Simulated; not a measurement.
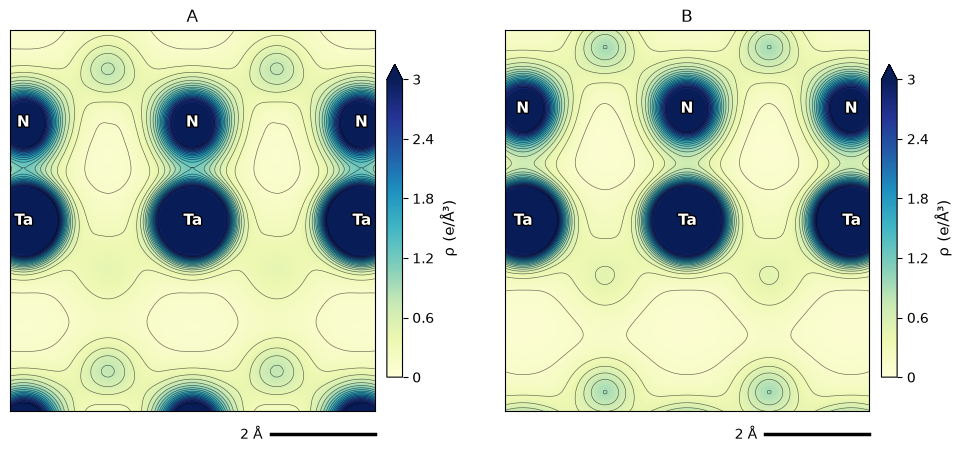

TaN. The valence electron density of two cells that differ in size and shape, on the (100) plane of each (indices in the axes of the calculation cell), at one length scale and on one colour scale; one has 13.3 and the other 14.3 Å³ an atom.

Space group P6₃mc; a point of a scan over the structure, not its minimum; PAW files of the earlier set (soft_1).

Level of theory: DFT PBEsol, scalar-relativistic, plane waves, PAW.

In a PAW calculation such maps are meaningful between the atoms, not at the nuclei.

The larger cell:

```cif
data_structure
_symmetry_space_group_name_H-M 'P 1'
_symmetry_Int_Tables_number 1
_cell_length_a 3.1565
_cell_length_b 3.1565
_cell_length_c 6.6305
_cell_angle_alpha 90.000
_cell_angle_beta 90.000
_cell_angle_gamma 120.000
_cell_volume 57.21
loop_
_atom_site_label
_atom_site_type_symbol
_atom_site_fract_x
_atom_site_fract_y
_atom_site_fract_z
_atom_site_occupancy
Ta1 Ta 0.33333 0.66667 0.03010 1
Ta2 Ta 0.66667 0.33333 0.53010 1
N1 N 0.33333 0.66667 0.35490 1
N2 N 0.66667 0.33333 0.85490 1
```

The smaller cell: a = 3.249 Å, b = 3.249 Å, c = 5.811 Å, α = 90.00°, β = 90.00°, γ = 120.00°.

> Which is the denser cell? Describe the effect of the change.

Panel A is the smaller cell, by 7 % in volume. From the larger cell to the smaller, the shortest Ta–N contact goes from 2.15 to 1.89 Å, and the density at its midpoint from 0.67 to 1.2 e/Å³, the ELF there from 0.25 to 0.35; the pressure goes from −26 to −3.5 GPa.

Two timed runs behind this (PBEsol single point; inputs of 4 atoms) took 33 s of wall time each, on 2 threads of Arm Neoverse N1. Launch command: `dft run input.yaml --threads 2 --pin off --max-ram 4096MiB --backend cpu --events-out ev --progress --plain --runs-dir out`. The hosts were shared, and the program was a development build.
